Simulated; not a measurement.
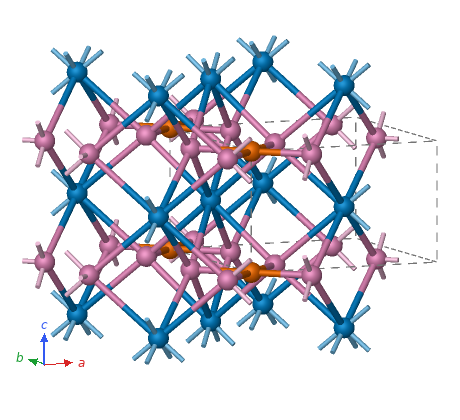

The net above was derived from one of the structures below (computed or model cells, partly hypothetical) by pruning terminal atoms and folding two-connected atoms into edges (only the bonds listed count; of a layer or chain structure one layer or chain is shown).

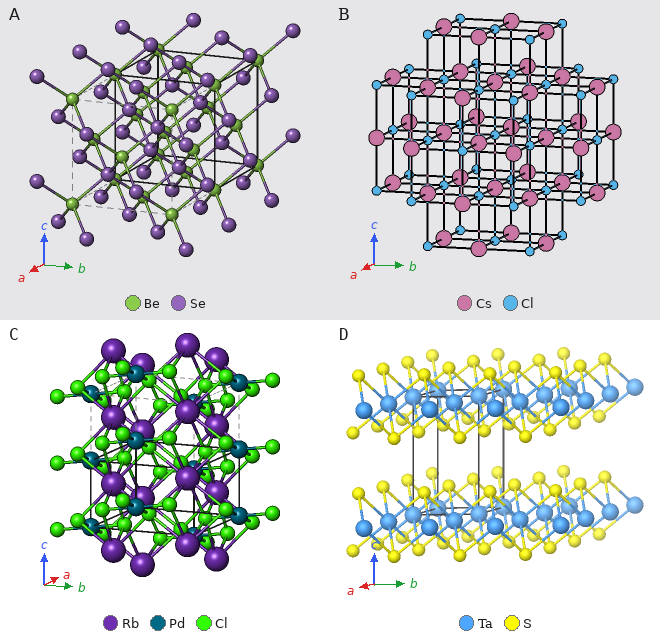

A: BeSe (bonds: Be–Se below 2.5 Å)
B: CsCl (bonds: Cl–Cs below 4 Å)
C: Rb₂PdCl₄ (bonds: Cl–Pd below 2.6 Å and Cl–Rb below 3.8 Å)
D: TaS₂ (bonds: S–Ta below 2.8 Å)
All are geometries used in or obtained from electronic-structure calculations.

Which structure gives this net?

C, Rb₂PdCl₄: a trinodal (4,5,8)-connected, three-periodic net; Pd is a 4-connected node; Cl is a 5-connected node; Rb is an 8-connected node, in the ratio 1:4:2. The others give a uninodal 4-connected, three-periodic net (A), a uninodal 6-connected, three-periodic net (B) and a binodal (3,6)-connected, two-periodic (layers) net (D).

Timing: 4 timed runs behind this (inputs of 2 to 7 atoms) needed 2.7 to 29 s of wall time each, on 1 to 2 threads of Arm Neoverse V1 or Arm Neoverse V2 (where recorded). Some hosts were shared with other jobs. The program was a development build.
